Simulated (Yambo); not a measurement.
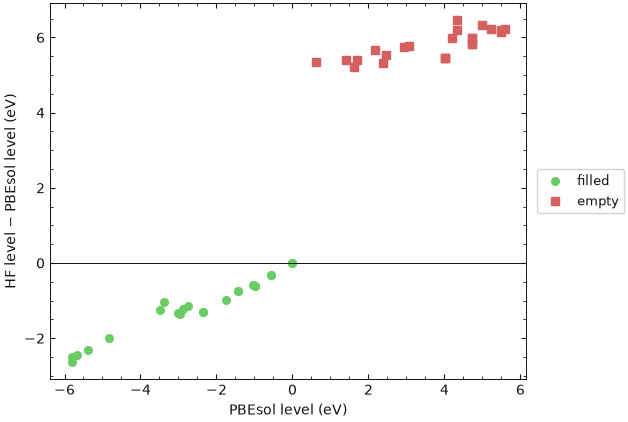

Change of each level from PBEsol to HF against its PBEsol energy, both sets counted from their own valence top. Levels over 8 eV under the top or 5 eV above the conduction bottom aren't drawn.

System: zincblende InP, space group F-43m, 2 atoms in the primitive cell; cubic a = 5.861 Å. Starting point: PBEsol, PseudoDojo 0.4.1 SR PBEsol standard, no spin polarisation, no spin-orbit coupling, 4×4×4 k mesh, 952 eV cutoff, fixed occupations (Yambo 5.3.0). Many-body step: HF with cutoff of exchange and Vxc 70 Ry.

Question: By how much does the gap open?

Answer: Over the k points that were corrected, the smallest gap goes from 0.61 eV in PBEsol (direct at Γ) to 5.96 eV in HF (direct at Γ), a change of +5.35 eV (+872 %).

Question: Is the valence band stretched or squeezed?

Answer: Down to 5.8 eV under the top, the filled levels drop by about 0.41 eV more for each eV of depth, so the valence band is stretched by about 41 %.

Question: Is the correction a rigid shift of the empty levels?

Answer: Counted from the valence top, the lowest empty level moves by +5.35 eV at Γ, +5.41 eV at L and +5.22 eV at X; over the 8 points that were corrected the shifts run from +5.22 to +5.98 eV: a spread of 0.76 eV on a mean of 5.50 eV, so one scissor shift doesn't describe this level. The top filled level also moves against the valence top, by −1.37 eV at W.

```csv
k point,PBEsol direct gap (eV),HF direct gap (eV)
Γ,0.61,5.96
L,2.38,8.41
X,3.98,10.51
```

Hartree-Fock has no screening and overstates gaps by far. The k mesh is coarse (spacing up to 0.46 Å⁻¹), so the values aren't converged. The potentials hold a filled d shell without the s and p states of that shell, which can shift GW gaps by tenths of an eV, either way. Spin-orbit coupling is left out, which matters for In.

The Yambo run behind this (2 atoms in its input) took 5.7 s (wall time) on one thread of Arm Neoverse V2. The host was shared, so the time is rough. The ground-state run before it isn't counted.
